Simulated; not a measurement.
**Ge: density, localisation and related maps**

Input

```
crystal:
  lattice:
    - [-3.4696630977, 3.4696630977, -3.4696630977]
    - [-3.4696630977, -3.4696630977, 3.4696630977]
    - [0.0, 6.9393261954, 6.9393261954]
  atoms:
    - { symbol: Ge, position: [0.25, 0.4541614909, 0.25] }
    - { symbol: Ge, position: [0.75, 0.9541614909, 0.75] }
    - { symbol: Ge, position: [0.8979192546, 0.3979192546, 0.3979192546] }
    - { symbol: Ge, position: [0.3979192546, 0.8979192546, 0.8979192546] }
    - { symbol: Ge, position: [0.2041614909, 0.5, 0.0] }
    - { symbol: Ge, position: [0.7041614909, 0.0, 0.5] }
    - { symbol: Ge, position: [0.6479192546, 0.6479192546, 0.3520807454] }
    - { symbol: Ge, position: [0.1479192546, 0.1479192546, 0.8520807454] }
    - { symbol: Ge, position: [0.25, 0.0458385091, 0.25] }
    - { symbol: Ge, position: [0.75, 0.5458385091, 0.75] }
    - { symbol: Ge, position: [0.6020807454, 0.1020807454, 0.1020807454] }
    - { symbol: Ge, position: [0.1020807454, 0.6020807454, 0.6020807454] }
    - { symbol: Ge, position: [0.7958385091, 0.5, 0.0] }
    - { symbol: Ge, position: [0.2958385091, 0.0, 0.5] }
    - { symbol: Ge, position: [0.8520807454, 0.8520807454, 0.1479192546] }
    - { symbol: Ge, position: [0.3520807454, 0.3520807454, 0.6479192546] }
basis:
  ecutwfc: 420
kpoints:
  mp_grid: { grid: [7, 7, 4] }
hamiltonian:
  xc: pbesol
scf:
  occupations: { method: gaussian, width: 0.15 }
output:
  forces: true
  stress: true
  eigenvalues: true
  write_density: true
  write_potential: true
  elf: true
  volumetric_format: npy
```

Launched as:

```sh
dft run input.yaml --threads 2 --pin off --max-ram 5120MiB --backend cpu --events-out ev --progress --plain --runs-dir out
```

Space group Ia-3; a cell that goes back to a database of computed crystals (as listed there, or changed since), not necessarily the ambient phase.

Computed with an electronic-structure code, DFT PBEsol, scalar-relativistic, plane waves, PAW.

In a PAW calculation such maps are meaningful between the atoms, not at the nuclei.

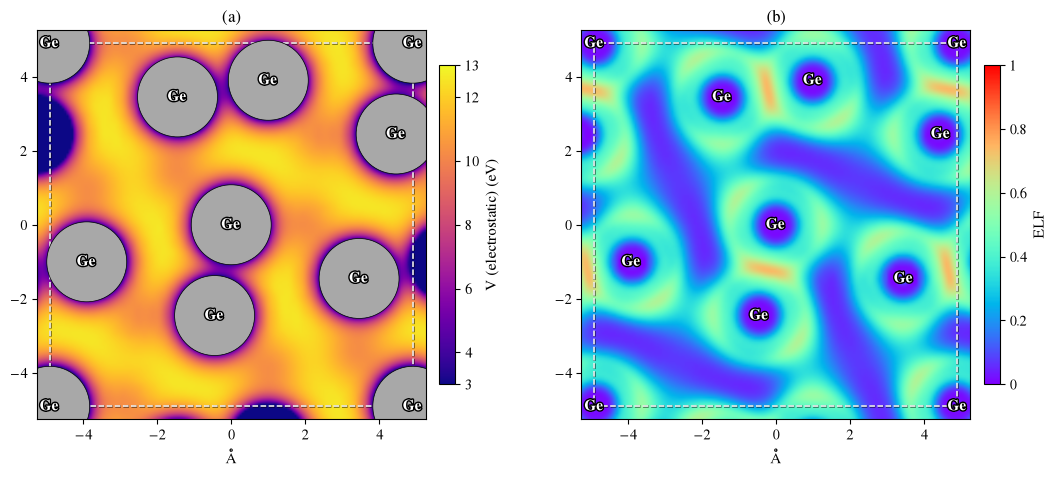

Figure 1. (a) electrostatic potential (local pseudopotential plus Hartree) felt by an electron; (b) ELF on the (110) plane of the calculation cell. Grey discs cover the atomic cores in the potential map.

Interpret the plot.

Atoms in the plane: Ge. Ge–Ge (2.49 Å): the ELF peaks at about 0.75 between the atoms. Outside the cores the potential energy rises away from the atoms and is highest about 2.0 Å from the nearest atoms; its zero is arbitrary.

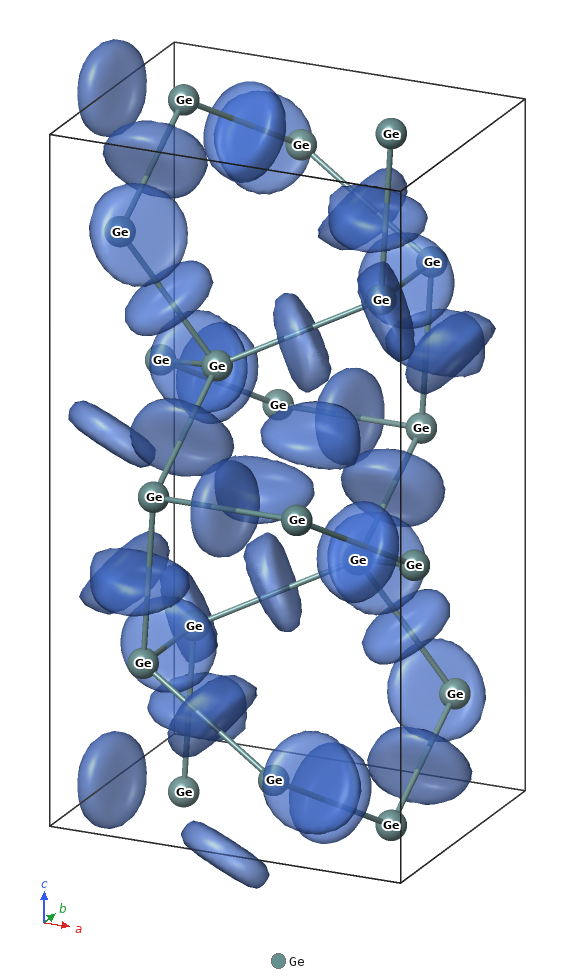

Figure 2. Isosurface of the ELF at 0.6 (blue), seen slightly off an axis. Core shells and regions of very low density are left out. Sticks mark near contacts.

Where are the electrons localised?

The surface consists of 32 regions between bonded Ge–Ge atoms, counted in one cell of 16 atoms. Any copies at cell faces, edges or corners count once.


Ge–Ge (2.45 Å): the ELF peaks at about 0.75 between the atoms.

Metal or insulator at this level of theory?

It is gapless in this calculation (a metal or semimetal).

Run time: a run of the PBEsol single point behind this (16 atoms in its input) took 1.7 min (wall time) on 2 threads of Arm Neoverse V2, with a peak memory of 2 GiB. The host was shared with other jobs. The program was a development build.
